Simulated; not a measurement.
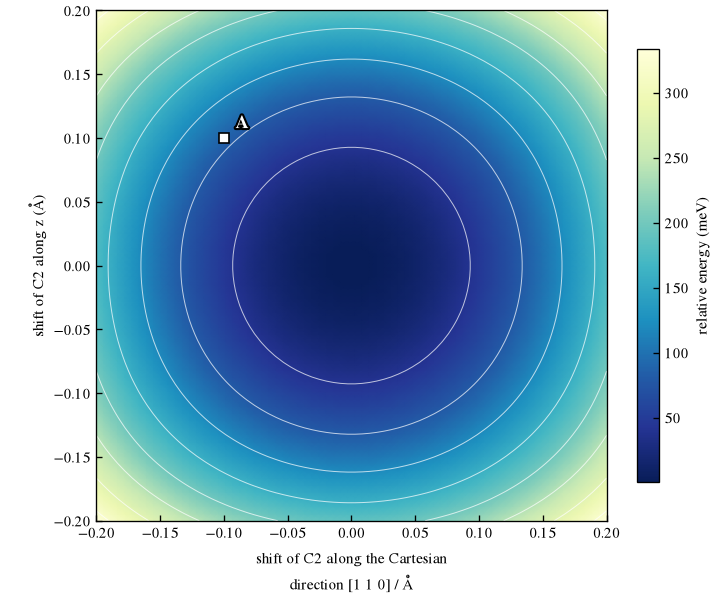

TiC (Fm-3m, No. 225; 2 atoms in the cell). 
- Atom C2 is moved over a plane while all other atoms and the cell stay fixed (its periodic images move with it) (x, y and z along the cube axes).
- First axis: shift of C2 along the Cartesian direction [1 1 0]. Second axis: shift of C2 along z.
- Grid: 5 × 5 points; 9 points were computed and 16 follow by symmetry.
- Points are written as (first, second).
- Energies: meV per cell, counted from the lowest grid point.
- The reference cell is the one listed in the database, not relaxed at this level.
- Level of theory: DFT PBEsol, scalar-relativistic, plane waves, PAW. Settings: cutoff 420 eV, k-mesh 18×18×18, gaussian smearing 0.15 eV, no spin polarisation.

Drawn: a smooth colour map with a few white contour lines, the point A. Between grid points the surface is interpolated.

**Is A at rest? If not, where is it pushed?**

A, at (−0.1 Å, 0.1 Å), is not a stationary point. The computed force is 1.2 eV/Å in the plane, pointing down and right in the picture (components 0.8 and −0.9 eV/Å).
